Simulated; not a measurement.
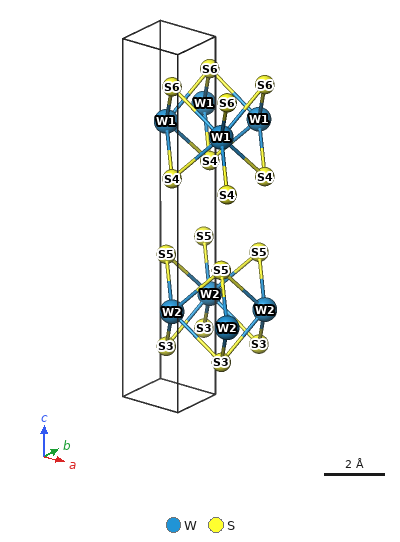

The structure of run 1 (ball-and-stick view of the cell of the calculation, repeated 2 × 2 × 1, seen slightly off an axis; atoms are numbered from 1 in the order of the input).

**What a change does: geometry relaxation on WS₂**

System: WS₂ (P6₃/mmc, 6 atoms in the cell).
Method of run 1: DFT, PBE, dispersion d3bj, plane waves, PAW, no spin polarisation.

The structure derives from a Materials Project entry. Text and figures count atoms from 1; the logs count them from 0 in places.

### The input, run 1
```yaml
crystal:
  lattice:
    - [3.1541811833, 0.0, 0.0]
    - [-1.5770905917, 2.7316010329, 0.0]
    - [0.0, 0.0, 12.3888402431]
  atoms:
    - { symbol: W, position: [0.3333333333, 0.6666666667, 0.75] }
    - { symbol: W, position: [0.6666666667, 0.3333333333, 0.25] }
    - { symbol: S, position: [0.3333333333, 0.6666666667, 0.1215245507] }
    - { symbol: S, position: [0.6666666667, 0.3333333333, 0.6215245507] }
    - { symbol: S, position: [0.3333333333, 0.6666666667, 0.3784754493] }
    - { symbol: S, position: [0.6666666667, 0.3333333333, 0.8784754493] }
basis:
  ecutwfc: 420
kpoints:
  mp_grid: { grid: [12, 12, 4], shift: [0.5, 0.5, 0.5] }
hamiltonian:
  xc: pbe
  dispersion: d3bj
scf:
  occupations: { method: gaussian, width: 0.02 }
output:
  forces: true
  eigenvalues: true
  stress: true
relax:
  adjacent_minimum: "off"
  f_tol: 0.008
  max_steps: 40
```

Command:
```bash
dft run input.yaml --threads 1 --pin off --max-ram 2560MiB --backend cpu --events-out ev --progress --plain --runs-dir out
```

Hardware: 1 thread of Intel Xeon @ 2.50GHz (Skylake/Cascade Lake), 32 GiB of memory available, shared host.

### Output, shortened to warnings, some set-up lines, iterations and results (run 1)
```
Warning: crystal.symmetry: narrowed to the stabiliser of the k-point mesh — unitary ops 24 → 8; excluded 16 operations that carry a point of the 12×12×4 mesh (shift [0.5, 0.5, 0.5]) off the mesh (the run samples exactly the mesh kpoints.mp_grid names, as under crystal.symmetry.detect: false, and its converged state has the mesh's symmetry, not the crystal's; ε∞, the Born charges and the force …
Warning: output.stress: scf.convergence.dr2_threshold = 6.4e-8 eV (the default of a walk held to its f_tol) is looser than the 6e-10 eV advised for a printed stress (1e-10 eV for each atom of the cell: 6). What an SCF threshold leaves in a stress goes as its square root, and in the free energy as the threshold itself, and one threshold admits the most on a small cell: of the crystals measured, …
Basis set: ecut = 420 eV, 2057 PW (Γ), exchange–correlation on 48×48×180 points (8 copies of the dense FFT grid, shifted against one another)
Symmetry: 8 space group operations
k-points: 84 of 576
Initial density: superposition of atomic densities (neutral atoms: chi_scale 0, normalization atom), corrected by the library's trained network
[...]
SCF iter   1: F=—  HF=-24385.293843 eV  |F-HF|=—  |Δ(HF+E_count)|=         —  Δρ=5.16e-3  dr2=1.32e-2  ethr=1.77e-3  ⟨swp⟩=6.5  Hψ=12731  notcnv=0
SCF iter   2: F=—  HF=-24385.299191 eV  |F-HF|=—  |Δ(HF+E_count)|=   5.35e-3  Δρ=2.82e-3  dr2=2.34e-3  ethr=2.54e-5  ⟨swp⟩=2.1  Hψ=4669  notcnv=0  defer=122
SCF iter   3: F=—  HF=-24385.303141 eV  |F-HF|=—  |Δ(HF+E_count)|=   3.95e-3  Δρ=1.09e-3  dr2=4.32e-4  ethr=4.51e-6  ⟨swp⟩=2.0  Hψ=4073  notcnv=0  defer=122
SCF iter   4: F=—  HF=-24385.303950 eV  |F-HF|=—  |Δ(HF+E_count)|=   8.09e-4  Δρ=7.23e-5  dr2=8.93e-6  ethr=8.30e-7  ⟨swp⟩=2.0  Hψ=4084  notcnv=0  defer=122
SCF iter   5: F=-24385.303954 eV  HF=-24385.303953 eV  |F-HF|=1.09e-7  |Δ(HF+E_count)|=   3.65e-6  Δρ=1.85e-5  dr2=4.07e-7  ethr=1.72e-8  ⟨swp⟩=2.0  Hψ=3825  notcnv=0  …
[... 16 lines ...]
SCF iter   1: F=—  HF=-24385.312174 eV  |F-HF|=—  |Δ(HF+E_count)|=         —  Δρ=2.42e-5  dr2=7.36e-7  ethr=1.41e-9  ⟨swp⟩=1.0  Hψ=7392  notcnv=0
SCF iter   2: F=—  HF=-24385.312325 eV  |F-HF|=—  |Δ(HF+E_count)|=   1.51e-4  Δρ=1.51e-5  dr2=2.93e-7  ethr=1.41e-9  ⟨swp⟩=1.0  Hψ=2564  notcnv=0
SCF iter   3: F=-24385.312326 eV  HF=-24385.312326 eV  |F-HF|=2.72e-8  |Δ(HF+E_count)|=   8.75e-8  Δρ=4.17e-6  dr2=5.70e-8  ethr=1.23e-10  ⟨swp⟩=3.0  Hψ=10175  notcnv=0
SCF 4 converged in 3 iterations: F = -24385.312326 eV  dr2 = 5.70e-8
relax step   4: F+E_penalty+E_count = -24385.31232551 eV  Δ(F+E_penalty+E_count) = -1.808e-7 eV  max|allowed force component| = 1.187e-3 eV/Å  Δτ_max = 0.0000 Å  (3 SCF …
SCF converged after 3 iterations
Free energy (F): -24385.312326 eV
Harris-Foulkes:  -24385.312326 eV  (|F-HF|=2.72e-8)
Internal energy: -24385.312326 eV  (E = F + TS)
E sigma→0 (E₀):  -24385.312326 eV
Fermi energy:    12.132291 eV
--- Per-component energies (eV) ---
  E_band       = -374.841481
  E_kinetic    = 1333.986125
  E_local      = -3521.511066  (includes V_loc(G=0)·N_el)
  E_nonlocal   = 114.758679
  E_hartree    = 1399.571074
  E_xc         = -924.966299
  E_vxc        = -830.968917  (∫ρ·V_xc dr)
  E_paw        = -19526.304702  (= ΣΔE_a)
  E_vpaw       = -270.234758  (= ΣTr[D̂ρ^β])
  E_aug_tail   = -0.000126  (compensation charges beyond the density's cutoff)
  E_ewald      = -3258.291581
  E_disp       = -2.554429  (pairwise vdW)
  E_smearing   = -0.000000  (= −TS)
  E_closure    = -0.000000  (closes the sum)
  Σ components = -24385.312326   (vs F -24385.312326, Δ=0.00e0)
--- Forces (eV/Å), atoms counted from 1 ---
  atom   1  W     -0.00000234     0.00000135     0.00000000
  atom   2  W      0.00000234    -0.00000135     0.00000000
  atom   3  S     -0.00000129     0.00000075    -0.00118712
  atom   4  S      0.00000129    -0.00000075    -0.00118712
  atom   5  S     -0.00000129     0.00000075     0.00118712
  atom   6  S      0.00000129    -0.00000075     0.00118712
  max |Σ_I F_I| component: 1.08e-19 eV/Å
--- Stress (GPa, compression-positive) ---
       -0.174720       0.000557       0.000000
        0.000557      -0.174077       0.000000
        0.000000       0.000000      -1.092508
  P = ⅓ Tr σ = -0.4804 GPa (-4.804 kbar)
--- Relaxed structure (4 steps of the walk, 4 accepted, 0 SCFs on fresh bases) ---
  F+E_penalty+E_count = -24385.31232551 eV   max|allowed force component| = 1.187e-3 eV/Å
  atoms:
    - { symbol: W, position: [0.333333424828453, 0.6666665751715469, 0.7499999999999999] }
    - { symbol: W, position: [0.6666665751715469, 0.33333342482845296, 0.24999999999999994] }
    - { symbol: S, position: [0.3333329400076443, 0.6666670599923555, 0.12269107461187831] }
    - { symbol: S, position: [0.6666670599923555, 0.33333294000764424, 0.6226910746118782] }
    - { symbol: S, position: [0.3333329400076443, 0.6666670599923555, 0.3773089253881215] }
    - { symbol: S, position: [0.6666670599923555, 0.33333294000764424, 0.8773089253881214] }
```

Run 2 used a changed input.

### The two runs side by side

| quantity | run 1 | run 2 |
| --- | --- | --- |
| outcome | converged | converged |
| free energy per atom (eV) | −4064.2187 | −4064.2187 |
| gap on the mesh (eV) | 1.13 | 1.00 |
| pressure (GPa) | −0.48 | −0.48 |
| largest force (eV/Å) | 0.001 | 0.001 |
| SCF iterations | 18 | 18 |
| irreducible k-points | 84 | 57 |
| wall time (shared host) | 89 s | 64 s |

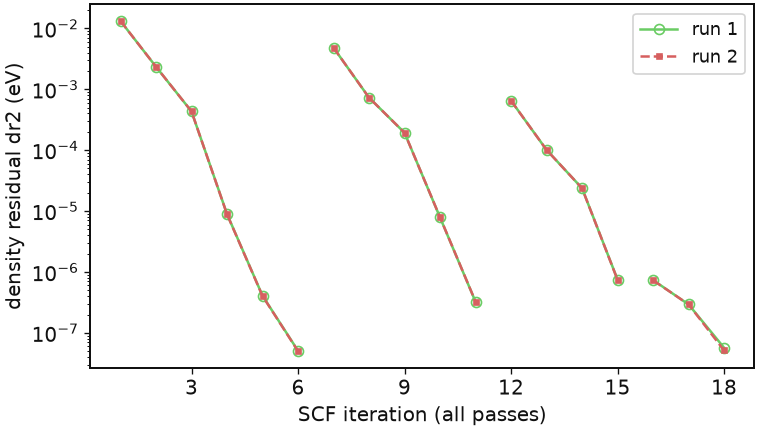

Convergence of the two runs: density residual dr2 against the SCF iteration. A break in a curve parts two SCF passes. Run 1 takes 18 iterations in all, and run 2 takes 18.

What was changed in the input?

The change (lines with − go, lines with + come):
```diff
-  mp_grid: { grid: [12, 12, 4], shift: [0.5, 0.5, 0.5] }
+  mp_grid: { grid: [12, 12, 4] }
```

The energy doesn't change within 0.01 meV per atom. The gap on the mesh goes from 1.13 to 1.00 eV. The number of SCF iterations is the same. The irreducible k-points go from 84 to 57.

### Output, shortened to warnings, some set-up lines, iterations and results (run 2)
```
Warning: output.stress: scf.convergence.dr2_threshold = 6.4e-8 eV (the default of a walk held to its f_tol) is looser than the 6e-10 eV advised for a printed stress (1e-10 eV for each atom of the cell: 6). What an SCF threshold leaves in a stress goes as its square root, and in the free energy as the threshold itself, and one threshold admits the most on a small cell: of the crystals measured, …
Basis set: ecut = 420 eV, 2057 PW (Γ), exchange–correlation on 48×48×180 points (8 copies of the dense FFT grid, shifted against one another)
Symmetry: 24 space group operations
k-points: 57 of 576
Initial density: superposition of atomic densities (neutral atoms: chi_scale 0, normalization atom), corrected by the library's trained network
[...]
SCF iter   1: F=—  HF=-24385.293823 eV  |F-HF|=—  |Δ(HF+E_count)|=         —  Δρ=5.16e-3  dr2=1.32e-2  ethr=1.77e-3  ⟨swp⟩=6.6  Hψ=8618  notcnv=0
SCF iter   2: F=—  HF=-24385.299169 eV  |F-HF|=—  |Δ(HF+E_count)|=   5.35e-3  Δρ=2.82e-3  dr2=2.34e-3  ethr=2.55e-5  ⟨swp⟩=2.1  Hψ=3130  notcnv=0  defer=81
SCF iter   3: F=—  HF=-24385.303117 eV  |F-HF|=—  |Δ(HF+E_count)|=   3.95e-3  Δρ=1.09e-3  dr2=4.33e-4  ethr=4.51e-6  ⟨swp⟩=2.0  Hψ=2738  notcnv=0  defer=81
SCF iter   4: F=—  HF=-24385.303930 eV  |F-HF|=—  |Δ(HF+E_count)|=   8.13e-4  Δρ=7.22e-5  dr2=8.85e-6  ethr=8.33e-7  ⟨swp⟩=2.0  Hψ=2766  notcnv=0  defer=81
SCF iter   5: F=-24385.303934 eV  HF=-24385.303934 eV  |F-HF|=1.11e-7  |Δ(HF+E_count)|=   3.67e-6  Δρ=1.84e-5  dr2=4.03e-7  ethr=1.70e-8  ⟨swp⟩=2.0  Hψ=2608  notcnv=0  …
[... 16 lines ...]
SCF iter   1: F=—  HF=-24385.312151 eV  |F-HF|=—  |Δ(HF+E_count)|=         —  Δρ=2.42e-5  dr2=7.29e-7  ethr=1.40e-9  ⟨swp⟩=1.0  Hψ=5016  notcnv=0
SCF iter   2: F=—  HF=-24385.312302 eV  |F-HF|=—  |Δ(HF+E_count)|=   1.51e-4  Δρ=1.51e-5  dr2=2.94e-7  ethr=1.40e-9  ⟨swp⟩=1.0  Hψ=1740  notcnv=0
SCF iter   3: F=-24385.312302 eV  HF=-24385.312302 eV  |F-HF|=2.37e-8  |Δ(HF+E_count)|=   8.69e-8  Δρ=3.94e-6  dr2=5.15e-8  ethr=1.23e-10  ⟨swp⟩=3.0  Hψ=6894  notcnv=0
SCF 4 converged in 3 iterations: F = -24385.312302 eV  dr2 = 5.15e-8
relax step   4: F+E_penalty+E_count = -24385.31230199 eV  Δ(F+E_penalty+E_count) = -1.768e-7 eV  max|allowed force component| = 1.184e-3 eV/Å  Δτ_max = 0.0000 Å  (3 SCF …
SCF converged after 3 iterations
Free energy (F): -24385.312302 eV
Harris-Foulkes:  -24385.312302 eV  (|F-HF|=2.37e-8)
Internal energy: -24385.312302 eV  (E = F + TS)
E sigma→0 (E₀):  -24385.312302 eV
Fermi energy:    12.136424 eV
--- Per-component energies (eV) ---
  E_band       = -374.840972
  E_kinetic    = 1333.985925
  E_local      = -3521.499564  (includes V_loc(G=0)·N_el)
  E_nonlocal   = 114.758591
  E_hartree    = 1399.565293
  E_xc         = -924.966194
  E_vxc        = -830.968777  (∫ρ·V_xc dr)
  E_paw        = -19526.304650  (= ΣΔE_a)
  E_vpaw       = -270.234734  (= ΣTr[D̂ρ^β])
  E_aug_tail   = -0.000126  (compensation charges beyond the density's cutoff)
  E_ewald      = -3258.297147
  E_disp       = -2.554429  (pairwise vdW)
  E_smearing   = -0.000000  (= −TS)
  E_closure    = -0.000000  (closes the sum)
  Σ components = -24385.312302   (vs F -24385.312302, Δ=0.00e0)
--- Forces (eV/Å), atoms counted from 1 ---
  atom   1  W     -0.00000000     0.00000000     0.00000000
  atom   2  W      0.00000000    -0.00000000     0.00000000
  atom   3  S     -0.00000000     0.00000000    -0.00118435
  atom   4  S      0.00000000    -0.00000000    -0.00118435
  atom   5  S     -0.00000000     0.00000000     0.00118435
  atom   6  S      0.00000000    -0.00000000     0.00118435
  max |Σ_I F_I| component: 1.16e-17 eV/Å
--- Stress (GPa, compression-positive) ---
       -0.174807       0.000000       0.000000
        0.000000      -0.174807       0.000000
        0.000000       0.000000      -1.092546
  P = ⅓ Tr σ = -0.4807 GPa (-4.807 kbar)
--- Relaxed structure (4 steps of the walk, 4 accepted, 0 SCFs on fresh bases) ---
  F+E_penalty+E_count = -24385.31230199 eV   max|allowed force component| = 1.184e-3 eV/Å
  atoms:
    - { symbol: W, position: [0.33333333333333326, 0.6666666666666665, 0.7499999999999999] }
    - { symbol: W, position: [0.6666666666666665, 0.33333333333333326, 0.24999999999999994] }
    - { symbol: S, position: [0.33333333333333326, 0.6666666666666665, 0.12269076759286406] }
    - { symbol: S, position: [0.6666666666666665, 0.33333333333333326, 0.622690767592864] }
    - { symbol: S, position: [0.33333333333333326, 0.6666666666666665, 0.3773092324071358] }
    - { symbol: S, position: [0.6666666666666665, 0.33333333333333326, 0.8773092324071358] }
```

For both runs: Spin–orbit coupling is left out, which matters for W. For run 1: Warnings: the SCF threshold is looser than advised for the printed stress; the k-point mesh lowers the symmetry that the run can use. For run 2: Warnings: the SCF threshold is looser than advised for the printed stress.
